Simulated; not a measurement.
**Run report: Ga₈AuN₈, single-point calculation (part 2 of 3)**

Ga₈AuN₈ (slab, 17 atoms in the cell); DFT PBE+D3(BJ), scalar-relativistic, plane waves, PAW, PAW set soft_1, spin-polarised; cutoff 420 eV, 6×6×1 k-mesh, Gaussian smearing of 0.05 eV, collinear spins. The structure derives from a Materials Project entry.

Geometry of the input (Å; fractional positions):
```
6.3894  0.0000  0.0000
-3.1947  5.5334  0.0000
0.0000  0.0000  20.7382
N  0.0000  0.0000  0.1929
N  -0.0000  0.5000  0.1929
N  0.5000  0.0000  0.1929
N  0.5000  0.5000  0.1929
Ga 0.1667  0.3333  0.2243
Ga 0.1667  0.8333  0.2243
Ga 0.6667  0.3333  0.2243
Ga 0.6667  0.8333  0.2243
N  0.1667  0.3333  0.3587
N  0.1667  0.8333  0.3587
N  0.6667  0.3333  0.3587
N  0.6667  0.8333  0.3587
Ga 0.3333  0.1667  0.3553
Ga 0.3333  0.6667  0.3553
Ga 0.8333  0.1667  0.3553
Ga 0.8333  0.6667  0.3553
Au 0.3333  0.4167  0.4792
```

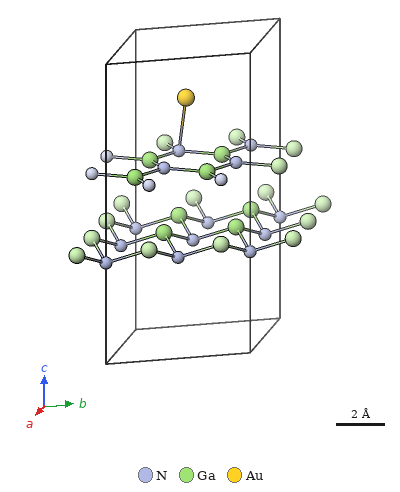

**Figure 1.** The structure (ball-and-stick view of the cell of the calculation, with the vacuum cut short, seen slightly off an axis; neighbours outside the cell are drawn fainter). An atom can appear more than once, as a periodic image.

**Log, continued**
```
SCF iter   1: F=—  HF=-46505.157759 eV  |F-HF|=—  |Δ(HF+E_count)|=         —  Δρ=4.52e-2 (↑4.52e-2 ↓4.36e-2)  dr2=9.06e1  dr2_m=4.62e-1  M=0.055 μB ∫|m|=0.226 μB  β_m=0.30  ethr=3.10e-3  p=-0.000 e·Å  D=-5.70e-6 V/Å  ΔV_dip=0.00 eV  dr2_dipole=9.53e0  V_vac-E_F(+/−)=6.72/6.72 eV  ⟨swp⟩=6.8  Hψ=10543  notcnv=0  defer=79
efield: sawtooth ramp at fractional position 0.8161 (placed from the atoms, in the widest stretch of the axis that holds none; the zero of the levels goes with the place), width 0.0400; the density the first Hamiltonian is built on has a dipole p = -0.000 e·Å; the dipole correction subtracts the counter field D = -5.70e-6 V/Å, which shifts the + side's vacuum level by +0.00 eV against the − side's; the planar-averaged density in the ramp window peaks in size at 1.0e-5 e/Å³
preconditioner: auto → LDOS  [metal: Δε(μ)=0.031 eV  Ē_g=14.145 eV  σ=0.050 eV  W_gap=0.32  n_scr=110 (ndim 8)  ℏωp=17.1 eV  f_vac=0.619  D(μ)=1.73/eV (n_scr^D=4)]
spin=Collinear: LDOS preconditioning applied to the charge; magnetization (m = ρ↑ − ρ↓) channel mixes plain (no charge-response kernel on spin).
SCF iter   2: F=—  HF=-46489.256182 eV  |F-HF|=—  |Δ(HF+E_count)|=    1.59e1  Δρ=2.05e-2 (↑2.05e-2 ↓1.72e-2)  dr2=1.88e1  dr2_m=2.47e-1  M=0.133 μB ∫|m|=0.184 μB  β_m=0.30  ethr=3.10e-3  p=0.230 e·Å  D=5.67e-2 V/Å  ΔV_dip=-1.18 eV  dr2_dipole=3.11e0  V_vac-E_F(+/−)=5.84/7.01 eV  ⟨swp⟩=3.0  Hψ=5258  notcnv=0  defer=312  κ⁻¹=1.0e0(r=1)
SCF iter   3: F=—  HF=-46486.460562 eV  |F-HF|=—  |Δ(HF+E_count)|=    2.80e0  Δρ=9.55e-3 (↑9.55e-3 ↓7.38e-3)  dr2=3.52e0  dr2_m=1.27e-1  M=0.302 μB ∫|m|=0.309 μB  β_m=0.30  ethr=3.10e-3  p=0.314 e·Å  D=7.76e-2 V/Å  ΔV_dip=-1.61 eV  dr2_dipole=7.09e-1  V_vac-E_F(+/−)=5.44/7.05 eV  ⟨swp⟩=2.1  Hψ=4252  notcnv=0  defer=308  κ⁻¹=3.0e-2(r=2)
SCF iter   4: F=—  HF=-46486.106791 eV  |F-HF|=—  |Δ(HF+E_count)|=   3.54e-1  Δρ=4.19e-3 (↑3.72e-3 ↓4.19e-3)  dr2=2.63e-1  dr2_m=6.67e-2  M=0.459 μB ∫|m|=0.464 μB  β_m=0.30  ethr=2.16e-3  p=0.324 e·Å  D=8.00e-2 V/Å  ΔV_dip=-1.66 eV  dr2_dipole=4.03e-2  V_vac-E_F(+/−)=5.29/6.95 eV  ⟨swp⟩=2.4  Hψ=3366  notcnv=0  defer=276  κ⁻¹=3.5e-3(r=3)
SCF iter   5: F=—  HF=-46486.119036 eV  |F-HF|=—  |Δ(HF+E_count)|=   1.22e-2  Δρ=3.15e-3 (↑3.00e-3 ↓3.15e-3)  dr2=2.63e-1  dr2_m=3.72e-2  M=0.560 μB ∫|m|=0.567 μB  β_m=0.30  ethr=1.61e-4  p=0.345 e·Å  D=8.51e-2 V/Å  ΔV_dip=-1.77 eV  dr2_dipole=3.53e-2  V_vac-E_F(+/−)=5.25/7.02 eV  ⟨swp⟩=2.1  Hψ=3632  notcnv=0  defer=272  κ⁻¹=1.3e-3(r=4)
SCF iter   6: F=—  HF=-46486.126167 eV  |F-HF|=—  |Δ(HF+E_count)|=   7.13e-3  Δρ=2.41e-3 (↑2.37e-3 ↓2.41e-3)  dr2=4.08e-1  dr2_m=2.09e-2  M=0.635 μB ∫|m|=0.644 μB  β_m=0.30  ethr=1.61e-4  p=0.327 e·Å  D=8.08e-2 V/Å  ΔV_dip=-1.67 eV  dr2_dipole=1.52e-1  V_vac-E_F(+/−)=5.35/7.03 eV  ⟨swp⟩=2.9  Hψ=2649  notcnv=0  defer=272  κ⁻¹=4.7e-4(r=5)
SCF iter   7: F=—  HF=-46486.126533 eV  |F-HF|=—  |Δ(HF+E_count)|=   3.65e-4  Δρ=1.89e-3 (↑1.89e-3 ↓1.53e-3)  dr2=3.59e-2  dr2_m=1.47e-2  M=0.726 μB ∫|m|=0.741 μB  β_m=1.00  ethr=1.61e-4  p=0.349 e·Å  D=8.60e-2 V/Å  ΔV_dip=-1.78 eV  dr2_dipole=6.61e-4  V_vac-E_F(+/−)=5.29/7.07 eV  ⟨swp⟩=2.2  Hψ=2747  notcnv=0  defer=272  κ⁻¹=7.2e-5(r=6)
SCF iter   8: F=—  HF=-46486.140094 eV  |F-HF|=—  |Δ(HF+E_count)|=   1.36e-2  Δρ=8.52e-4 (↑8.52e-4 ↓8.13e-4)  dr2=3.17e-2  dr2_m=1.91e-3  M=0.827 μB ∫|m|=0.867 μB  β_m=1.00  ethr=2.20e-5  p=0.353 e·Å  D=8.70e-2 V/Å  ΔV_dip=-1.80 eV  dr2_dipole=9.50e-3  V_vac-E_F(+/−)=5.31/7.11 eV  ⟨swp⟩=2.2  Hψ=3956  notcnv=0  defer=264  κ⁻¹=3.9e-5(r=7)
SCF iter   9: F=—  HF=-46486.140604 eV  |F-HF|=—  |Δ(HF+E_count)|=   5.11e-4  Δρ=3.95e-4 (↑3.95e-4 ↓3.40e-4)  dr2=5.98e-3  dr2_m=2.09e-4  M=0.827 μB ∫|m|=0.886 μB  β_m=0.30  ethr=1.95e-5  p=0.363 e·Å  D=8.95e-2 V/Å  ΔV_dip=-1.86 eV  dr2_dipole=1.87e-3  V_vac-E_F(+/−)=5.28/7.13 eV  ⟨swp⟩=2.0  Hψ=2815  notcnv=0  defer=264  κ⁻¹=6.3e-6(r=8)
SCF iter  10: F=—  HF=-46486.141783 eV  |F-HF|=—  |Δ(HF+E_count)|=   1.18e-3  Δρ=2.59e-4 (↑2.59e-4 ↓1.94e-4)  dr2=1.89e-3  dr2_m=1.65e-4  M=0.823 μB ∫|m|=0.886 μB  β_m=0.30  ethr=3.67e-6  p=0.366 e·Å  D=9.03e-2 V/Å  ΔV_dip=-1.87 eV  dr2_dipole=5.94e-4  V_vac-E_F(+/−)=5.27/7.14 eV  ⟨swp⟩=1.8  Hψ=2582  notcnv=0  defer=264  κ⁻¹=1.3e-5(r=8)
SCF iter  11: F=—  HF=-46486.142596 eV  |F-HF|=—  |Δ(HF+E_count)|=   8.12e-4  Δρ=1.65e-4 (↑1.65e-4 ↓1.29e-4)  dr2=4.15e-4  dr2_m=1.21e-4  M=0.821 μB ∫|m|=0.886 μB  β_m=0.30  ethr=1.16e-6  p=0.367 e·Å  D=9.05e-2 V/Å  ΔV_dip=-1.88 eV  dr2_dipole=1.43e-4  V_vac-E_F(+/−)=5.26/7.14 eV  ⟨swp⟩=1.8  Hψ=2699  notcnv=0  defer=264  κ⁻¹=1.0e-5(r=8)
SCF iter  12: F=—  HF=-46486.142910 eV  |F-HF|=—  |Δ(HF+E_count)|=   3.14e-4  Δρ=1.26e-4 (↑1.26e-4 ↓1.11e-4)  dr2=1.18e-4  dr2_m=8.73e-5  M=0.821 μB ∫|m|=0.889 μB  β_m=0.30  ethr=2.55e-7  p=0.367 e·Å  D=9.06e-2 V/Å  ΔV_dip=-1.88 eV  dr2_dipole=3.93e-5  V_vac-E_F(+/−)=5.26/7.14 eV  ⟨swp⟩=1.9  Hψ=3266  notcnv=0  defer=264  κ⁻¹=4.8e-6(r=8)
SCF iter  13: F=—  HF=-46486.143054 eV  |F-HF|=—  |Δ(HF+E_count)|=   1.44e-4  Δρ=1.02e-4 (↑9.79e-5 ↓1.02e-4)  dr2=7.14e-6  dr2_m=6.52e-5  M=0.822 μB ∫|m|=0.891 μB  β_m=1.20  ethr=7.25e-8  p=0.368 e·Å  D=9.07e-2 V/Å  ΔV_dip=-1.88 eV  dr2_dipole=6.88e-7  V_vac-E_F(+/−)=5.26/7.14 eV  ⟨swp⟩=2.0  Hψ=3475  notcnv=0  defer=264
Mixer restart at iter 13: flushing history
spin-set hold released at iteration 13 (site moments contracting): the magnetisation degrees of freedom join the quasi-Newton model from the next iteration; the mixer history was flushed
SCF iter  14: F=—  HF=-46486.143163 eV  |F-HF|=—  |Δ(HF+E_count)|=   1.09e-4  Δρ=4.90e-5 (↑3.94e-5 ↓4.90e-5)  dr2=1.17e-5  dr2_m=1.16e-5  M=0.828 μB ∫|m|=0.901 μB  β_m=0.44  ethr=4.38e-9  p=0.368 e·Å  D=9.07e-2 V/Å  ΔV_dip=-1.88 eV  dr2_dipole=2.87e-6  V_vac-E_F(+/−)=5.26/7.14 eV  ⟨swp⟩=3.0  Hψ=5343  notcnv=0  defer=264
density mixer auto → msr1: a metal under ldos (density of states about μ 0.45 of a free-electron gas's, 110 screened modes)
SCF iter  15: F=—  HF=-46486.143244 eV  |F-HF|=—  |Δ(HF+E_count)|=   8.11e-5  Δρ=3.53e-5 (↑3.53e-5 ↓3.43e-5)  dr2=5.62e-6  dr2_m=7.47e-6  M=0.833 μB ∫|m|=0.910 μB  β_m=0.72  ethr=4.38e-9  p=0.368 e·Å  D=9.07e-2 V/Å  ΔV_dip=-1.88 eV  dr2_dipole=1.40e-6  V_vac-E_F(+/−)=5.26/7.14 eV  ⟨swp⟩=2.6  Hψ=4461  notcnv=0  defer=264
SCF iter  16: F=—  HF=-46486.143289 eV  |F-HF|=—  |Δ(HF+E_count)|=   4.53e-5  Δρ=2.28e-5 (↑2.20e-5 ↓2.28e-5)  dr2=3.79e-6  dr2_m=2.79e-6  M=0.839 μB ∫|m|=0.918 μB  β_m=0.86  ethr=3.45e-9  p=0.367 e·Å  D=9.07e-2 V/Å  ΔV_dip=-1.88 eV  dr2_dipole=6.57e-8  V_vac-E_F(+/−)=5.26/7.14 eV  ⟨swp⟩=2.2  Hψ=4475  notcnv=0  defer=263
SCF iter  17: F=—  HF=-46486.143294 eV  |F-HF|=—  |Δ(HF+E_count)|=   4.64e-6  Δρ=2.19e-5 (↑2.19e-5 ↓1.91e-5)  dr2=1.00e-5  dr2_m=1.40e-6  M=0.841 μB ∫|m|=0.921 μB  β_m=0.79  ethr=2.33e-9  p=0.367 e·Å  D=9.06e-2 V/Å  ΔV_dip=-1.88 eV  dr2_dipole=6.85e-7  V_vac-E_F(+/−)=5.26/7.14 eV  ⟨swp⟩=2.8  Hψ=4428  notcnv=0  defer=263
SCF iter  18: F=—  HF=-46486.143294 eV  |F-HF|=—  |Δ(HF+E_count)|=   5.19e-7  Δρ=1.06e-5 (↑9.04e-6 ↓1.06e-5)  dr2=1.80e-6  dr2_m=3.58e-7  M=0.843 μB ∫|m|=0.924 μB  β_m=0.71  ethr=2.33e-9  p=0.367 e·Å  D=9.06e-2 V/Å  ΔV_dip=-1.88 eV  dr2_dipole=2.80e-8  V_vac-E_F(+/−)=5.26/7.14 eV  ⟨swp⟩=2.2  Hψ=4368  notcnv=0  defer=259
SCF iter  19: F=—  HF=-46486.143295 eV  |F-HF|=—  |Δ(HF+E_count)|=   3.88e-7  Δρ=5.81e-6 (↑3.87e-6 ↓5.81e-6)  dr2=5.44e-7  dr2_m=9.86e-8  M=0.844 μB ∫|m|=0.926 μB  β_m=0.71  ethr=1.10e-9  p=0.367 e·Å  D=9.07e-2 V/Å  ΔV_dip=-1.88 eV  dr2_dipole=8.18e-8  V_vac-E_F(+/−)=5.26/7.14 eV  ⟨swp⟩=2.0  Hψ=4365  notcnv=0  defer=259
SCF iter  20: F=—  HF=-46486.143295 eV  |F-HF|=—  |Δ(HF+E_count)|=   8.88e-8  Δρ=3.07e-6 (↑2.33e-6 ↓3.07e-6)  dr2=2.66e-7  dr2_m=2.68e-8  M=0.845 μB ∫|m|=0.927 μB  β_m=0.66  ethr=3.34e-10  p=0.367 e·Å  D=9.07e-2 V/Å  ΔV_dip=-1.88 eV  dr2_dipole=7.76e-8  V_vac-E_F(+/−)=5.26/7.14 eV  ⟨swp⟩=2.1  Hψ=4212  notcnv=0  defer=259
SCF iter  21: F=—  HF=-46486.143295 eV  |F-HF|=—  |Δ(HF+E_count)|=   1.25e-7  Δρ=1.77e-6 (↑1.03e-6 ↓1.77e-6)  dr2=1.21e-7  dr2_m=5.60e-9  M=0.845 μB ∫|m|=0.927 μB  β_m=0.63  ethr=1.63e-10  p=0.367 e·Å  D=9.07e-2 V/Å  ΔV_dip=-1.88 eV  dr2_dipole=3.79e-8  V_vac-E_F(+/−)=5.26/7.14 eV  ⟨swp⟩=2.0  Hψ=3563  notcnv=0  defer=259
SCF iter  22: F=—  HF=-46486.143295 eV  |F-HF|=—  |Δ(HF+E_count)|=   9.06e-8  Δρ=7.74e-7 (↑5.11e-7 ↓7.74e-7)  dr2=7.69e-9  dr2_m=1.64e-9  M=0.845 μB ∫|m|=0.927 μB  β_m=0.59  ethr=6.13e-11  p=0.367 e·Å  D=9.07e-2 V/Å  ΔV_dip=-1.88 eV  dr2_dipole=7.65e-10  V_vac-E_F(+/−)=5.26/7.14 eV  ⟨swp⟩=24.0  Hψ=23146  notcnv=0
SCF iter  23: F=—  HF=-46486.143295 eV  |F-HF|=—  |Δ(HF+E_count)|=   3.50e-8  Δρ=3.84e-7 (↑2.99e-7 ↓3.84e-7)  dr2=7.94e-10  dr2_m=6.90e-10  M=0.845 μB ∫|m|=0.927 μB  β_m=0.67  ethr=4.72e-12  p=0.367 e·Å  D=9.06e-2 V/Å  ΔV_dip=-1.88 eV  dr2_dipole=8.49e-11  V_vac-E_F(+/−)=5.26/7.14 eV  ⟨swp⟩=10.3  Hψ=15927  notcnv=0
SCF iter  24: F=-46486.143295 eV  HF=-46486.143295 eV  |F-HF|=7.06e-10  |Δ(HF+E_count)|=   1.33e-8  Δρ=1.23e-7 (↑1.19e-7 ↓1.23e-7)  dr2=3.18e-10  dr2_m=6.05e-11  M=0.845 μB ∫|m|=0.927 μB  ethr=1.00e-12  p=0.367 e·Å  D=9.06e-2 V/Å  ΔV_dip=-1.88 eV  dr2_dipole=4.59e-11  V_vac-E_F(+/−)=5.26/7.14 eV  ⟨swp⟩=9.7  Hψ=15690  notcnv=0
SCF 1 converged in 24 iterations: F = -46486.143295 eV  dr2 = 3.18e-10
  greatest PAW one-centre occupation: 1.000 electrons in one spin orbital (limit 2), on the Au atom at site 16 (counted from 0), in its partial waves of l = 0
WARN: The output density's exchange-correlation potential varies sharply where the density is thin. Do not read a vacuum level from v_tot or v_xc, or from such a field of the output density. On a cell that repeats whose density bears no net charge and no dipole along the vacuum's axis use v_es (v_loc + v_h of the components); under efield.dipole_correction with no amplitude use v_es + v_field, which holds any external_charges[].barrier, or the levels of the report's work_function block, which leave it out; under a non-zero efield.amplitude the vacuum is tilted and has no level; on a cell that repeats and bears such a dipole with no correction it is tilted too, and efield.dipole_correction with no amplitude gives each side of its ramp a level where efield: is served; in a cell that repeats whose density bears a net charge (total_charge, or a fill off its count) it is curved and has none; of a slab under crystal.periodic whose density bears no net charge use v_es, which has a level on each side, short of where the two are joined; of another it falls or rises all the way out and has none; of a slab beside external_charges read slab_vacuum_level instead, which it has where they leave it neutral. The grid or the basis barely resolves most such structure, and the values can differ between equally converged runs; as a rule a tighter scf.convergence.dr2_threshold does not remove it. Where the density itself ripples (under the LDA too) a higher basis.ecutwfc lessens it. The files hold the spikes' plane waves up to the density's cutoff. Files: v_tot_of_output_density and the like, and their columns of v_z.tsv (output.write_potential); v_xc_of_output_density and the like, and their columns of v_comp_z.tsv (output.write_potential_components). Measured: with its Gaussian average of σ = 0.25 Å subtracted twice, the exchange-correlation potential is over 0.1 eV at 3907 of the grid points where the equally averaged density (valence and model cores) is under 1e-3 e/Å³, and 1.17 eV at the most among them, at an averaged density of 8.8e-4 e/Å³. The input density's (outcome.potential() and, of a run that writes arrays, v_tot and v_xc) is over 0.1 eV, so measured, at 3822 points of its own thin density, 1.17 eV at the most. See output.write_potential in the manual, Limitations
SCF converged after 24 iterations
Magnetization: 0.8453 μB (81.9227 up, 81.0773 down)
Absolute magnetization: 0.9320 μB (∫|ρ↑−ρ↓|, with the PAW one-centre terms)
Spin contamination: 0.0150 ħ² per cell (⟨S²⟩ above its minimum at these occupations)
Per-site moments (μB) at R_I (Å): [(0.031899307699043596, 0.8069990530133878), (0.03189930769904363, 0.8069990530133875), (0.011843241894151129, 0.8069990530133874), (0.03864353842174887, 0.8069990530133876), (0.0007854866785049258, 0.8069990530133876), (0.00048135017082405777, 0.8069990530133874), (0.00046702762770470534, 0.8069990530133875), (0.0004670276277044287, 0.8069990530133878), (0.10649926862435813, 0.7613911749688117), (0.001578622295608081, 0.7613911749688118), (0.007992535724218961, 0.7613911749688117), (0.007992535724218857, 0.7613911749688118), (-0.0002249969301616894, 0.7613911749688117), (-0.00022499693016166282, 0.7613911749688118), (0.0010283378966394851, 0.7613911749688117), (-0.00011983508104965959, 0.7613911749688118), (0.19472646128508508, 1.099180705830625)]
Free energy (F): -46486.143295 eV
Harris-Foulkes:  -46486.143295 eV  (|F-HF|=7.06e-10)
Internal energy: -46486.138034 eV  (E = F + TS)
E sigma→0 (E₀):  -46486.140665 eV
Entropy (-TS):   -0.005261 eV (-0.309 meV/atom)
Fermi energy:    -1.327576 eV
Dipole field:    D = 0.090645 V/Å  (p = 0.367292 e·Å, saw-weighted, corrected)
Work function:   Φ+ = 5.2616 eV   Φ− = 7.1415 eV
Levels:          The Fermi level and band energies are counted from a zero that moves with the ramp; work functions are not
--- Per-component energies (eV) ---
  E_band       = -2298.359673
  E_kinetic    = 2475.978949
  E_local      = -125816.709709  (includes V_loc(G=0)·N_el)
  E_nonlocal   = -346.527565
  E_hartree    = 63261.733878
  E_xc         = -1182.489931
  E_vxc        = -1291.924028  (∫ρ·V_xc dr)
  E_paw        = -26708.006754  (= ΣΔE_a)
  E_vpaw       = -3851.143013  (= ΣTr[D̂ρ^β])
  E_aug_tail   = 0.007037  (compensation charges beyond the density's cutoff)
  E_efield     = 0.016647  (sawtooth field / dipole correction)
  E_vefield    = 8.491205  (∫n·V_field dr)
  E_ewald      = 41832.492802
  E_disp       = -2.633389  (pairwise vdW)
  E_smearing   = -0.005261  (= −TS)
  E_closure    = -0.000000  (closes the sum)
  Σ components = -46486.143295   (vs F -46486.143295, Δ=0.00e0)
--- Forces (eV/Å), atoms counted from 1 ---
  atom   1  N      0.01130805    -0.01304500     2.65589942
  atom   2  N     -0.00564327     0.01631556     2.65589942
  atom   3  N     -0.00231874    -0.00133872     2.66384119
  atom   4  N      0.00342812     0.00197923     2.68528565
  atom   5  Ga    -0.03933721    -0.02271135    -2.64814552
  atom   6  Ga     0.02251595     0.01299959    -2.61283558
  atom   7  Ga     0.02883928    -0.04369847    -2.59456690
  atom   8  Ga    -0.02342435     0.04682478    -2.59456690
  atom   9  N     -0.23218485    -0.13405199    -0.64822491
  atom  10  N     -0.05886750    -0.03398717    -0.46248901
  atom  11  N      0.21170647     0.00539026    -0.54255893
  atom  12  N      0.11052133     0.18064805    -0.54255893
  atom  13  Ga     0.27199127    -0.07608725     0.83528778
  atom  14  Ga     0.07010214     0.27359497     0.83528778
  atom  15  Ga    -0.26982219    -0.15578191     0.20129325
  atom  16  Ga    -0.04964904    -0.02866489     0.47177532
  atom  17  Au    -0.04916621    -0.02838613    -0.35863185
  max |Σ_I F_I| component: 8.72e-6 eV/Å
--- Band table (eV; the first three rows and the last of 26) ---
```

Time and hardware: the PBE+D3(BJ) single point behind this (17 atoms in its input) needed 3.6 min on 4 threads of Arm Neoverse N1, with a peak memory of 2.5 GiB. Command: `dft run input.yaml --threads 4 --pin off --max-ram 12288MiB --backend cpu --events-out ev --progress --plain --runs-dir out`. The host was shared with other jobs. The program was a development build.
